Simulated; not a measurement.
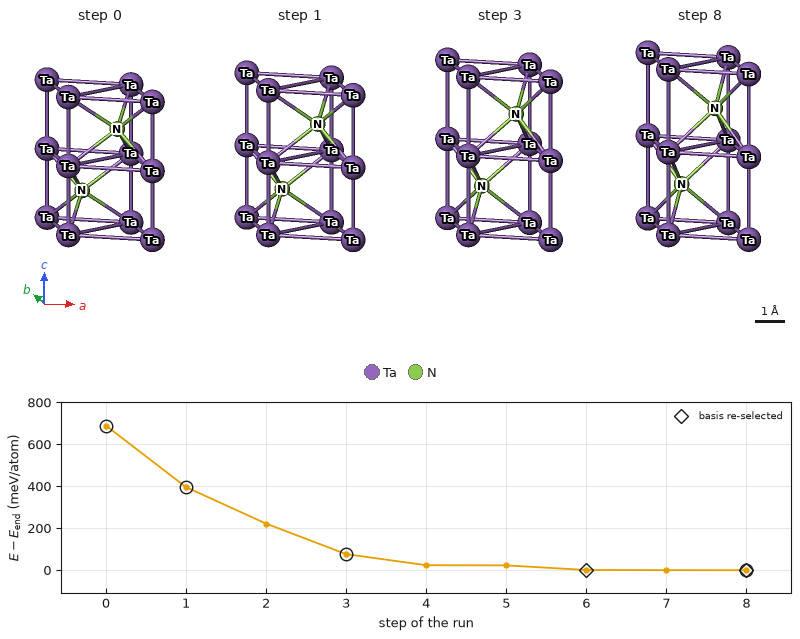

Frames of a relaxation of crystalline TaN (set up in P6_3/mmc) (coarse preliminary run), marked on the history of the run. A ball-and-stick model of the cell of the calculation, seen slightly off an axis.

All numbers below come from an electronic-structure code, DFT PBE, scalar-relativistic, plane waves, PAW.

Input
```yaml
crystal:
  lattice:
    - [3.0480019786, 0.0, 0.0]
    - [-1.5240009893, 2.6396471442, 0.0]
    - [0.0, 0.0, 4.918]
  atoms:
    - { symbol: Ta, position: [0.0, 0.0, 0.0] }
    - { symbol: Ta, position: [0.0, 0.0, 0.5] }
    - { symbol: "N", position: [0.3333333333, 0.6666666667, 0.25] }
    - { symbol: "N", position: [0.6666666667, 0.3333333333, 0.75] }
basis:
  ecutwfc: 420
kpoints:
  mp_grid: { grid: [6, 6, 4] }
hamiltonian:
  xc: pbe
scf:
  occupations: { method: gaussian, width: 0.1 }
output:
  forces: true
  stress: true
  eigenvalues: true
relax:
  adjacent_minimum: "off"
  f_tol: 0.05
  max_steps: 80
  cell: { stress_tol: 0.5 }
```

Launched with:
```bash
dft run input.yaml --threads 4 --pin off --max-ram 10240MiB --backend cpu --events-out ev --progress --plain --runs-dir out
```

What happens along the run?

No atom moves by more than 0.005 Å relative to the cell. Cell: a = b 3.048 → 2.918 Å (−4.3 %), c 4.918 → 5.906 Å (+20.1 %). Volume +10.1 %. Near-neighbour distances that change, for instance: Ta1–Ta2 2.459 → 2.953 Å, Ta1–Ta1 3.048 → 2.918 Å, Ta1–N3 2.147 → 2.240 Å. Among the angles between lasting bonds that change: Ta1–N4–Ta2 69.9° → 82.5°, Ta1–N4–Ta1 90.5° → 81.3°, Ta1–N4–Ta2 131.6° → 135.8°. The space group stays P6_3/mmc (No. 194). Over 6 accepted moves (8 points after the start) the energy falls by 690 meV per atom. All forces vanish by symmetry, so only the cell relaxes. The pressure goes from 59.40 to 0.09 GPa. The SCF was repeated twice at an unchanged geometry on a basis and grid sized afresh for the cell, which shifted the energy by 22.1 meV per atom at most. The run took 9.4 s on 4 threads of Intel(R) Xeon(R) Processor @ 2.50GHz (Skylake/Cascade Lake) (shared host), peak memory 0.37 GiB. Energy changes below include the shifts from bases selected anew. From step 0 to 1: volume +6.6 %, energy −294 meV per atom. From step 1 to 3: volume +2.8 %, energy −320 meV per atom. From step 3 to 8: volume +0.4 %, energy −76.7 meV per atom.

| step | E − E(0), meV/atom | pressure, GPa | volume, Å³/atom | note |
| --- | --- | --- | --- | --- |
| 0 | 0.00 | 59.40 | 9.892 |  |
| 1 | -293.51 | 24.55 | 10.548 |  |
| 2 | -467.67 | 9.30 | 10.829 |  |
| 3 | -613.30 | 3.39 | 10.849 |  |
| 4 | -666.29 | 2.65 | 10.752 |  |
| 5 | -667.05 | 0.13 | 10.835 |  |
| 6 | -689.17 | 1.93 | 10.835 | same geometry, new basis |
| 7 | -689.83 | 0.08 | 10.891 |  |
| 8 | -690.03 | 0.09 | 10.891 | same geometry, new basis |
